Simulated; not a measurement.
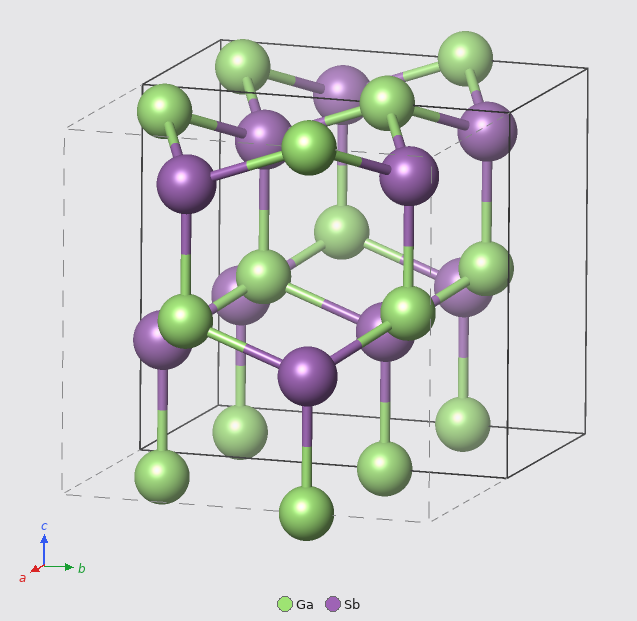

The image is a ball-and-stick drawing of a crystal, viewed slightly off an axis. The solid frame is a single conventional unit cell within a 2×1×1 block.

GaSb, space group Cc (No. 9), a = 4.38 Å, b = 7.59 Å, c = 7.22 Å, α = 90.00°, β = 91.15°, γ = 90.00°.

Computational set-up: unnamed code, DFT PBE, scalar-relativistic, plane waves, PAW, an energy cutoff of 420 eV, k-points about 0.14 Å⁻¹ apart, Gaussian smearing of 0.1 eV, no spin polarisation.

> Is it conducting or gapped at this level?

A semiconductor at this level, with a gap of 0.01 eV.

> Which way would the volume go on relaxing?

The computed pressure is 0.0 GPa, close to zero.

The structure comes from a structure listed in the Materials Project. The cell was then strained or its atoms displaced on purpose. It went into a calculation with the program.

Cost: the run behind this (4 atoms in its input, 3 SCF iterations) took 3.3 min of wall time on one thread of Arm Neoverse V1, with a peak memory of 1 GiB. The host was shared, so the time is rough. The program was a development build.
